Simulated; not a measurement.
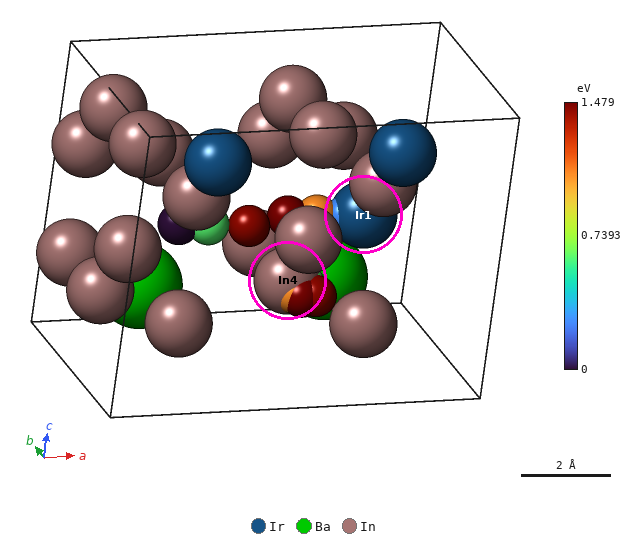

A nudged-elastic-band calculation for a defect cell of composition Ba2In18Ir3 with an Ir vacancy (23 atoms in the cell). Images are numbered from 0 (start) to 6 (end). The start is drawn whole; smaller spheres mark the moving atoms (Ir, In) in the later images, joined by lines and coloured by the energy of the image relative to the start. The picture is a spheres-only view of the reduced simulation cell (origin moved), seen slightly off an axis. The atoms that move most are ringed. Lengths and directions refer to the drawn axes.

The calculation used an electronic-structure code, DFT, PAW plane waves, PBE. Run with plane-wave cutoff 420 eV; k-point mesh 2 × 2 × 2; cold smearing 0.15 eV; 5 movable images; climbing image; force threshold 0.05 eV/Å; iteration limit 40.

**What moves, how far, and at what cost in energy?**

An Ir atom travels furthest, 4.29 Å from end to end, along −a, on a path that bends up to 0.18 Å away from the straight line. At the highest image its nearest neighbour (In) is 2.63 Å away, against 2.57 Å at the start, and the surrounding atoms stand up to 0.69 Å off the mean of their end positions. The two ends have the same energy, and the highest point, image 3, lies 1.48 eV above the start. The band converged in 20 iterations, with a climbing image at the top.

The run took 24 min on 4 threads of Intel(R) Xeon(R) Platinum 8259CL CPU @ 2.50GHz (Skylake/Cascade Lake), with other jobs on the host, peak memory 4.6 GiB.
